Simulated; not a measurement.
**NbN: geometry relaxation (part 1 of 3)**

System: NbN (slab, 24 atoms in the cell).
Method: DFT PBE+D3(BJ), scalar-relativistic, plane waves, PAW, no spin polarisation.

The structure derives from an entry of the Crystallography Open Database. The input holds or restrains some coordinates. It belongs to a series of runs on one base structure; here: clean slab, lower planes held.

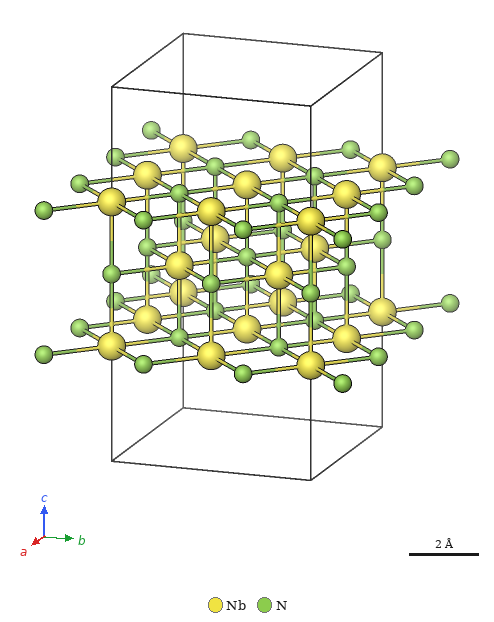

*The structure as given in the input (ball-and-stick view of the cell of the calculation, with the vacuum cut short, seen slightly off an axis; bonded neighbours outside the cell are drawn too). An atom can appear more than once, as a periodic image.*

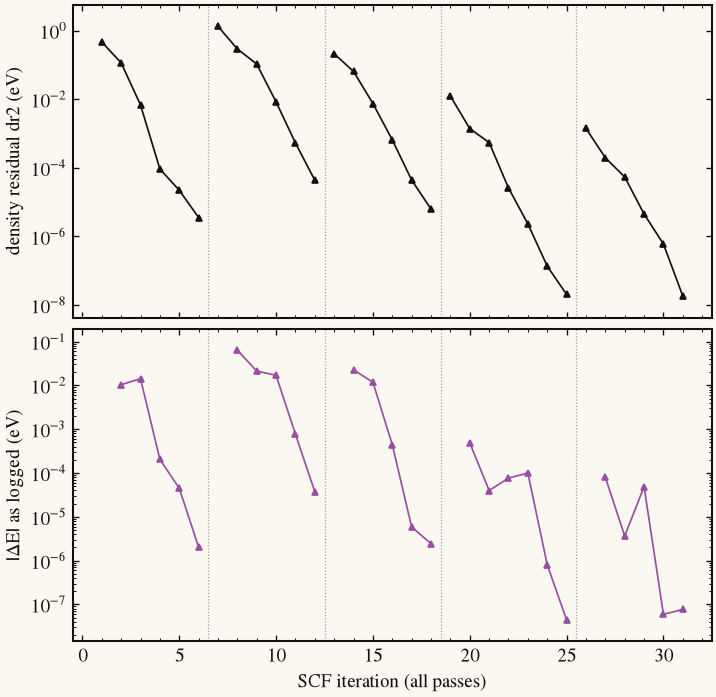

*Convergence of the self-consistent field: density residual dr2 and size of the energy change against the SCF iteration. The dotted lines part the SCF passes of the relaxation: geometry steps, rejected trials and re-solves on a re-selected basis.*

The 5 passes take 6 to 7 iterations each, 31 in all.

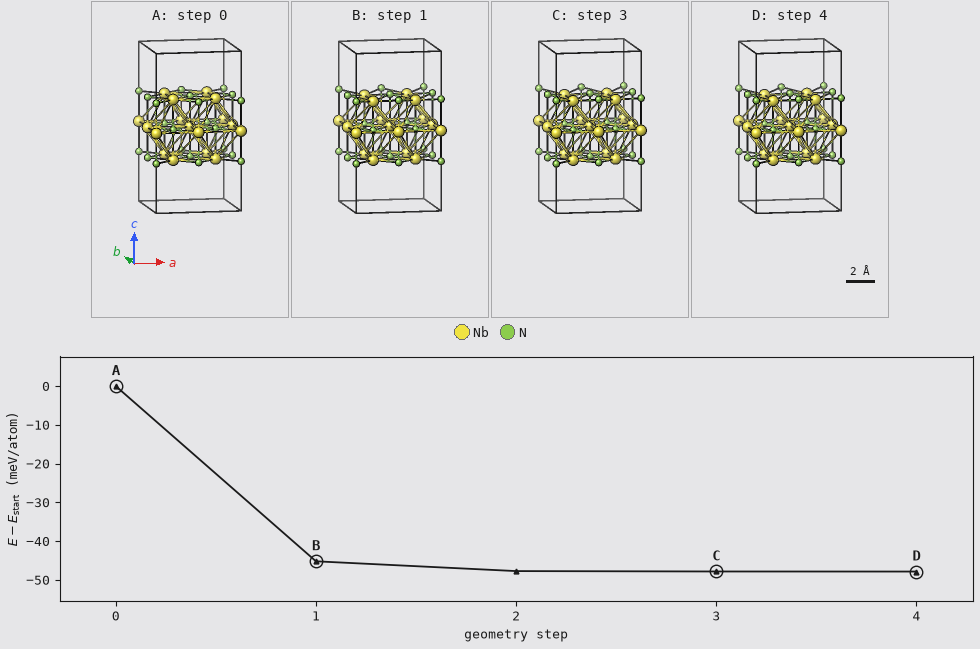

*Frames of the restrained relaxation (ball-and-stick view of the cell of the calculation, with the vacuum cut short (origin shifted), seen slightly off an axis) above the curves, on which the letters mark them (the first geometry is step 0 here and step 1 in the log).*

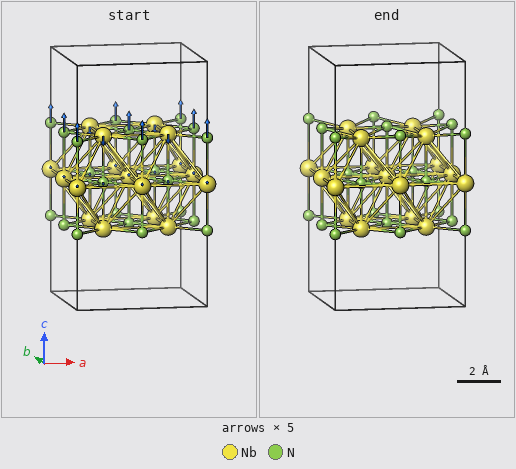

*Before (left) and after (right) the restrained relaxation, at one scale (ball-and-stick view of the cell of the calculation, with the vacuum cut short (origin shifted), seen slightly off an axis). The blue arrows give the displacements, magnified 5 times.*

After 4 geometry steps the energy has fallen by 47.8 meV per atom. The largest force component left free by the constraints goes from 1.8 to 0.0074 eV/Å. The largest moves, 0.19 Å, are those of N21, N22, N23 and N24. Largest moves by element: N 0.19 Å, Nb 0.10 Å. The lattice vectors keep their values. Among the contacts that change: Nb10–N22 2.192 → 2.344 Å, Nb10–Nb17 3.101 → 3.002 Å, N13–Nb20 2.192 → 2.125 Å, Nb1–N13 2.192 → 2.155 Å. Among the angles that change: Nb17–N22–Nb20 180.0° → 164.8°, Nb10–N22–Nb17 90.0° → 82.4°, Nb9–N16–Nb12 180.0° → 176.1°. (Atoms are counted from 1 in the order of the input.)

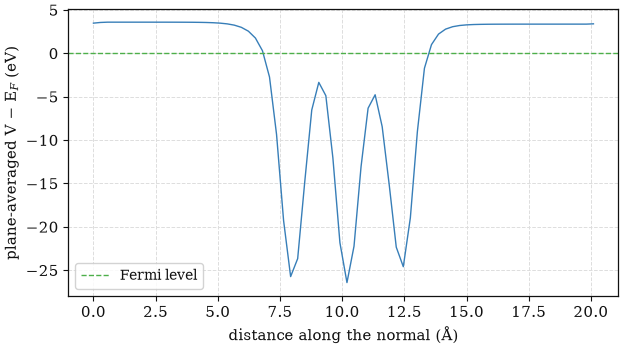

*Plane average of the electrostatic potential energy of an electron across the cell, from the Fermi level.*

The vacuum level lies 3.36 eV above the Fermi level on the upper side and 3.59 eV on the lower.

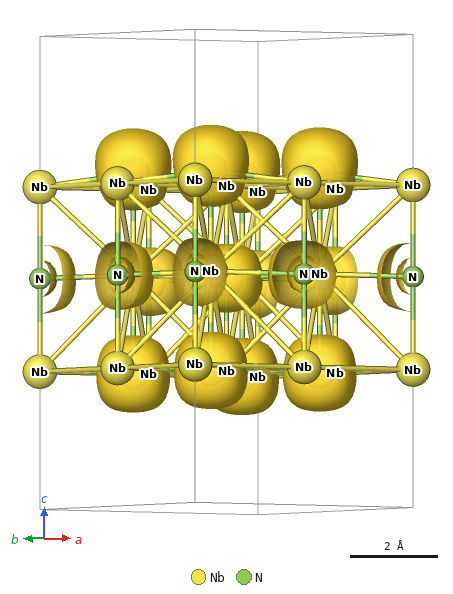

*Isosurface of the electron localisation function at 0.65 (yellow), seen at an oblique angle. Only the valence region is drawn (cores and ρ < 0.01 e/Å³ removed). Sticks mark near contacts.*

Profiles from the grid: Nb–N (2.13 Å): the ELF peaks at about 0.80 in the valence shell of N, 0.6 Å from its nucleus, and drops to about 0.20 between the two atoms (no shared pair; the contact is polar). Nb–Nb (3.00 Å): the ELF is about 0.25 at the midpoint; no shared electron pair. The plotted fields are those of the smooth pseudo-waves, so they aren't physical inside the PAW spheres.

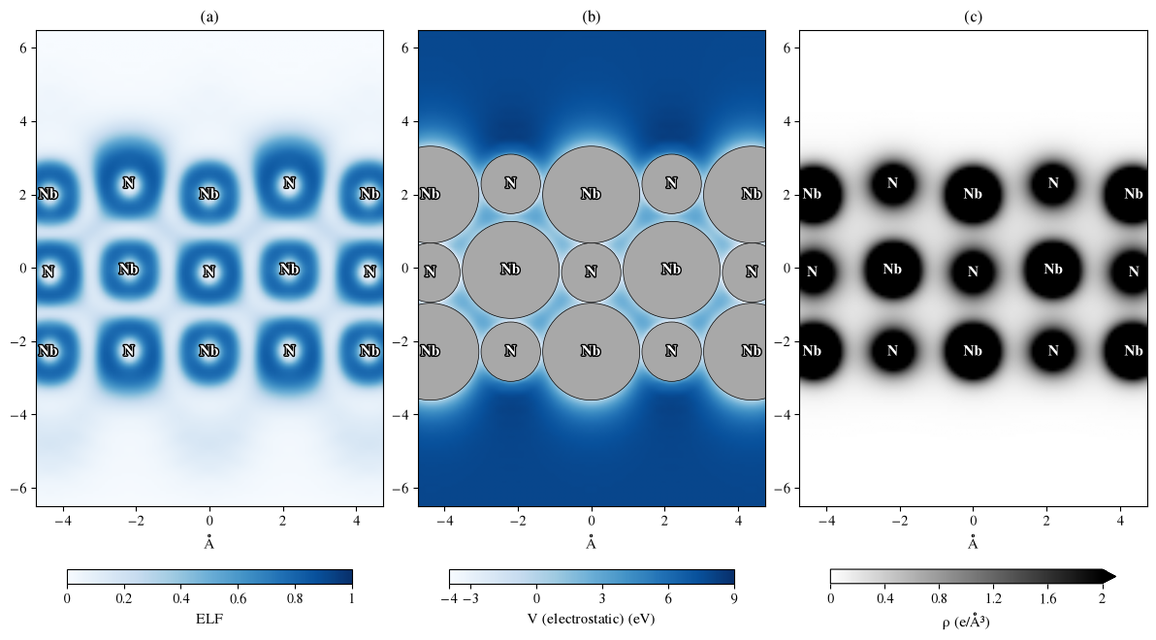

*(a) ELF; (b) electrostatic potential (local pseudopotential plus Hartree) felt by an electron; (c) valence charge density (pseudo) on the (11̄0) plane of the calculation cell, a cut from vacuum to vacuum. Grey discs, where drawn, cover atomic cores.*

The section cuts through Nb and N sites. Nb–N (2.15 Å): the density is about 0.63 e/Å³ at the midpoint; the ELF peaks at about 0.80 in the valence shell of N, 0.6 Å from its nucleus, and drops to about 0.20 between the two atoms; a polar contact without a shared pair, in a metal. Nb–Nb (3.00 Å): the density is about 0.25 e/Å³ at the midpoint; the ELF is about 0.25 at the midpoint (no shared electron pair). Nb–N (2.19 Å): ρ is about 0.57 e/Å³ halfway; the ELF peaks at about 0.80 in the valence shell of N, 0.6 Å from its nucleus, and drops to about 0.15 between the two atoms (no shared pair; the contact is polar). Nb–N (2.34 Å): the density is about 0.42 e/Å³ at the midpoint; the ELF is about 0.15 at the midpoint (a polar contact without a shared pair, in a metal). Nb–Nb (3.13 Å): ρ at the midpoint is about 0.22 e/Å³; the ELF is about 0.20 at the midpoint (no localised pair between them). The density dies away to nearly zero in the vacuum. The strong features right at Nb lie inside the PAW spheres (semicore, d or f shells) and say nothing about bonding.

The input that produced these results follows, with the program's output.

### Input
```yaml
crystal:
  lattice:
    - [6.2011598392, 0.0, 0.0]
    - [0.0, 6.2011598392, 0.0]
    - [0.0, 0.0, 20.3848821736]
  atoms:
    - { symbol: Nb, position: [0.5, 0.5, 0.3924476939] }
    - { symbol: Nb, position: [0.5, 0.0, 0.3924476939] }
    - { symbol: Nb, position: [0.0, 0.5, 0.3924476939] }
    - { symbol: Nb, position: [0.0, 0.0, 0.3924476939] }
    - { symbol: "N", position: [0.25, 0.25, 0.3924476939] }
    - { symbol: "N", position: [0.25, 0.75, 0.3924476939] }
    - { symbol: "N", position: [0.75, 0.25, 0.3924476939] }
    - { symbol: "N", position: [0.75, 0.75, 0.3924476939] }
    - { symbol: Nb, position: [0.75, 0.75, 0.5] }
    - { symbol: Nb, position: [0.75, 0.25, 0.5] }
    - { symbol: Nb, position: [0.25, 0.75, 0.5] }
    - { symbol: Nb, position: [0.25, 0.25, 0.5] }
    - { symbol: "N", position: [0.5, 0.5, 0.5] }
    - { symbol: "N", position: [0.5, 0.0, 0.5] }
    - { symbol: "N", position: [0.0, 0.5, 0.5] }
    - { symbol: "N", position: [0.0, 0.0, 0.5] }
    - { symbol: Nb, position: [0.0, 0.0, 0.6075523061] }
    - { symbol: Nb, position: [0.0, 0.5, 0.6075523061] }
    - { symbol: Nb, position: [0.5, 0.0, 0.6075523061] }
    - { symbol: Nb, position: [0.5, 0.5, 0.6075523061] }
    - { symbol: "N", position: [0.75, 0.75, 0.6075523061] }
    - { symbol: "N", position: [0.75, 0.25, 0.6075523061] }
    - { symbol: "N", position: [0.25, 0.75, 0.6075523061] }
    - { symbol: "N", position: [0.25, 0.25, 0.6075523061] }
basis:
  ecutwfc: 420
kpoints:
  mp_grid: { grid: [3, 3, 1] }
hamiltonian:
  xc: pbe
  dispersion: d3bj
scf:
  occupations: { method: gaussian, width: 0.1 }
output:
  forces: true
  eigenvalues: true
  write_density: true
  write_potential: true
  elf: true
  volumetric_format: npy
relax:
  adjacent_minimum: "off"
  f_tol: 0.03
  max_steps: 70
  constraints: [{ sites: [0, 1, 2, 3, 4, 5, 6, 7] }]
efield:
  axis: 3
  dipole_correction: true
  ramp_width: 0.04
```

Launch command:
```bash
dft run input.yaml --threads 4 --pin off --max-ram 10240MiB --backend cpu --events-out ev --progress --plain --runs-dir out
```

### The program's output
```
Engine: dft, aarch64-unknown-linux-gnu
Pseudopotentials: kind: paw
Pseudopotential: Nb, paw, valence charge 13, recommended cutoff 420 eV (normal), Nb.paw
Pseudopotential: N, paw, valence charge 5, recommended cutoff 420 eV (normal), N.paw
Functional definition: PBE
  parameter kappa = 0.804
  parameter beta = 0.06672455060314922
  exchange = pbe_x(kappa = kappa, mu = beta*pi^2/3)
  correlation = pbe_c(beta = beta)
Crystal: 24 atoms, lattice volume = 783.888 Å³
Basis set: ecut = 420 eV, 15337 PW (Γ), exchange–correlation on 90×90×288 points (8 copies of the dense FFT grid, shifted against one another)
Bands: 132, of which v1, the nominal top of the filled ones, is band 108 counted from 1 (107 counted from 0)
Symmetry: 32 space group operations
k-points: 3 of 9
Non-local potential: Nb, projectors of the file, l = 0: 3, l = 1: 2, l = 2: 2, l = 3: 1
Non-local potential: N, projectors of the file, l = 0: 2, l = 1: 2, l = 2: 1
PAW form: soft (Blöchl's): semilocal exchange-correlation on the pseudo side does not see the compensation charge
PAW one-centre angular grid: Nb, 590 points (default); XC on 64 Gauss nodes
PAW one-centre angular grid: N, 110 points (default); XC on 64 Gauss nodes
Initial density: superposition of atomic densities (neutral atoms: chi_scale 0, normalization atom), corrected by the library's trained network
Initial wavefunctions: pseudopotential atomic-orbital guess
Functional: x = pbe(κ = 0.804, μ = 0.2195149727645171), c = pbe(β = 0.06672455060314922)
SCF iter   1: F=—  HF=-59259.048610 eV  |F-HF|=—  |Δ(HF+E_count)|=         —  Δρ=3.82e-3  dr2=4.65e-1  ethr=1.77e-3  p=0.000 e·Å  D=9.53e-15 V/Å  ΔV_dip=-0.00 eV  dr2_dipole=6.27e-7  V_vac-E_F(+/−)=3.38/3.38 eV  ⟨swp⟩=7.7  Hψ=1782  notcnv=0
efield: sawtooth ramp at fractional position 0.9800 (placed from the atoms, in the widest stretch of the axis that holds none; the zero of the levels goes with the place), width 0.0400; the density the first Hamiltonian is built on has a dipole p = 0.000 e·Å; the dipole correction subtracts the counter field D = 9.53e-15 V/Å, which shifts the + side's vacuum level by -0.00 eV against the − side's; the planar-averaged density in the ramp window peaks in size at 5.4e-5 e/Å³
preconditioner: auto → LDOS  [insulator: Δε(μ)=0.130 eV  Ē_g=8.026 eV  σ=0.100 eV  W_gap=0.53  n_scr=130 (ndim 8)  ℏωp=14.5 eV  f_vac=0.594  D(μ)=12.81/eV (n_scr^D=74)  ε∞_Penn≈4.3  β→1.0]
SCF iter   2: F=—  HF=-59259.038344 eV  |F-HF|=—  |Δ(HF+E_count)|=   1.03e-2  Δρ=2.22e-3  dr2=1.15e-1  ethr=2.15e-4  p=-0.000 e·Å  D=-3.31e-5 V/Å  ΔV_dip=0.00 eV  dr2_dipole=2.19e-6  V_vac-E_F(+/−)=3.29/3.29 eV  ⟨swp⟩=2.0  Hψ=615  notcnv=0  defer=18
SCF iter   3: F=—  HF=-59259.024099 eV  |F-HF|=—  |Δ(HF+E_count)|=   1.42e-2  Δρ=4.18e-4  dr2=6.81e-3  ethr=5.32e-5  p=-0.000 e·Å  D=-4.92e-6 V/Å  ΔV_dip=0.00 eV  dr2_dipole=5.61e-8  V_vac-E_F(+/−)=3.34/3.34 eV  ⟨swp⟩=2.0  Hψ=542  notcnv=0  defer=18
SCF iter   4: F=—  HF=-59259.023895 eV  |F-HF|=—  |Δ(HF+E_count)|=   2.04e-4  Δρ=8.75e-5  dr2=9.27e-5  ethr=3.15e-6  p=0.000 e·Å  D=1.39e-7 V/Å  ΔV_dip=-0.00 eV  dr2_dipole=2.79e-12  V_vac-E_F(+/−)=3.33/3.33 eV  ⟨swp⟩=3.0  Hψ=645  notcnv=0  defer=7
iter 5 did not close the SCF: its close was put off for the readings that it lacked (scf_convergence_deferred on its scf_iter line)
SCF iter   5: F=-59259.023926 eV  HF=-59259.023940 eV  |F-HF|=1.40e-5  |Δ(HF+E_count)|=   4.49e-5  Δρ=2.94e-5  dr2=2.23e-5  ethr=4.29e-8  p=-0.000 e·Å  D=-3.34e-7 V/Å  ΔV_dip=0.00 eV  dr2_dipole=1.50e-10  V_vac-E_F(+/−)=3.33/3.33 eV  ⟨swp⟩=3.0  Hψ=731  notcnv=0  defer=7
SCF iter   6: F=-59259.023939 eV  HF=-59259.023942 eV  |F-HF|=2.40e-6  |Δ(HF+E_count)|=   2.04e-6  Δρ=1.79e-5  dr2=3.57e-6  ethr=1.03e-8  p=0.000 e·Å  D=1.79e-7 V/Å  ΔV_dip=-0.00 eV  dr2_dipole=1.29e-10  V_vac-E_F(+/−)=3.33/3.33 eV  ⟨swp⟩=20.3  Hψ=4369  notcnv=0
SCF 1 converged in 6 iterations: F = -59259.023939 eV  dr2 = 3.57e-6
  greatest PAW one-centre occupation: 0.998 electrons in one spin orbital (limit 2), on the Nb atom at site 11 (counted from 0), in its partial waves of l = 0
relax step   1: F+E_penalty+E_count = -59259.02393923 eV  Δ(F+E_penalty+E_count) = +0.000e0 eV  max|allowed force component| = 1.827e0 eV/Å  Δτ_max = 0.0000 Å  (6 SCF iters, dr2 threshold 2.25e-5 eV, accepted)
Initial density: handed on by an earlier stage of this run
Initial wavefunctions: those handed on with the density
iter 1 solved again at ethr=6.16e-4 eV; its pass at ethr=3.10e-3 eV (dr2=1.33e0 eV) is discarded
```

Run time: a run of the PBE+D3(BJ) relaxation behind this (24 atoms in its input) needed 42 s of wall time on 4 threads of Intel Xeon Platinum 8223CL (Skylake/Cascade Lake), with a peak memory of 1.6 GiB. The host was shared with other jobs. The program was a development build.
